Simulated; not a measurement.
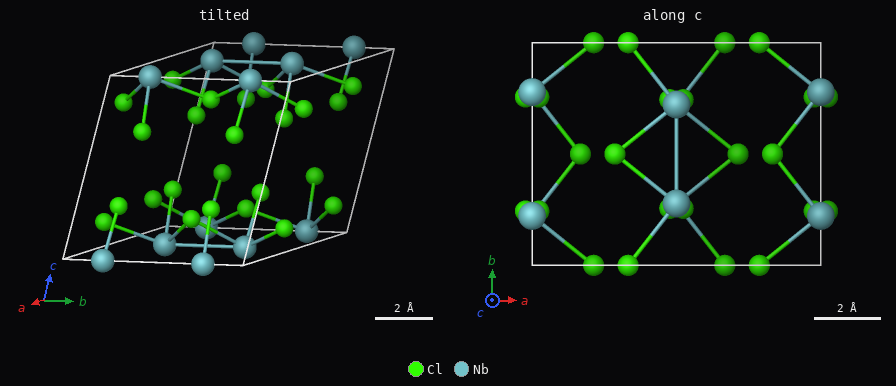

The crystal in a ball-and-stick representation, seen slightly off an axis and along the c axis. Lines trace the edges of the conventional unit cell. Cell: a = 11.73 Å, b = 6.77 Å, c = 8.07 Å, α = 90.00°, β = 131.56°, γ = 90.00°.

Where the cell comes from: a structure as deposited in the Crystallography Open Database, scaled to 97.6 % of the listed volume. No relaxation was applied. It went into a calculation with the program.

What structure is drawn here?

Answer. The stoichiometry is NbCl4. Space group C2/m (No. 12), lattice base-centred monoclinic. With Z = 4, the cell contains 4 Nb, 16 Cl. Numbers of contacts at bonding distance: Nb 7 and Cl 1 to 2 (mean 1.5).

The numbers come from DFT, PAW plane waves, PBE, using cutoff 420 eV, k-points about 0.23 Å⁻¹ apart, Gaussian smearing of 0.012 eV, no spin polarisation.

How large a gap does the method give, if there is one?

Answer. A semiconductor at this level, with a gap of 0.86 eV on the k-mesh.

List the Bader charges.

Answer. Nb +2.01 e; Cl -0.53 to -0.47 e.

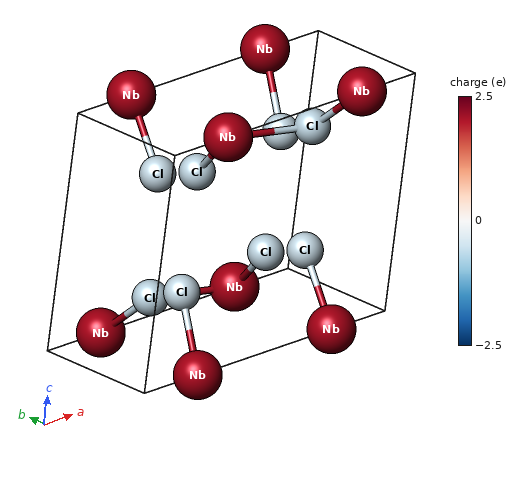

The atoms coloured by those charges. The run's cell of 10 atoms is drawn, so axes and origin can differ from the first picture.

Does the calculation find this structure at rest?

Answer. No. The largest force is 2.25 eV/Å, on Cl. The pressure is 7.4 GPa, so the cell would expand.

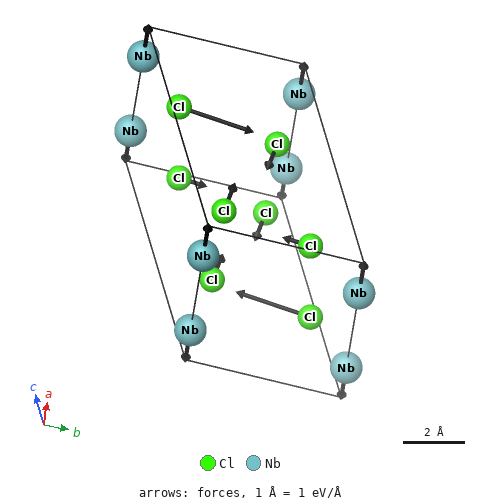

The forces as arrows. The run's cell of 10 atoms is drawn, so axes and origin can differ from the first picture.

Run time: the run behind this (10 atoms in its input) took 2.2 min of wall time on one thread (processor not recorded). The program was a development build.
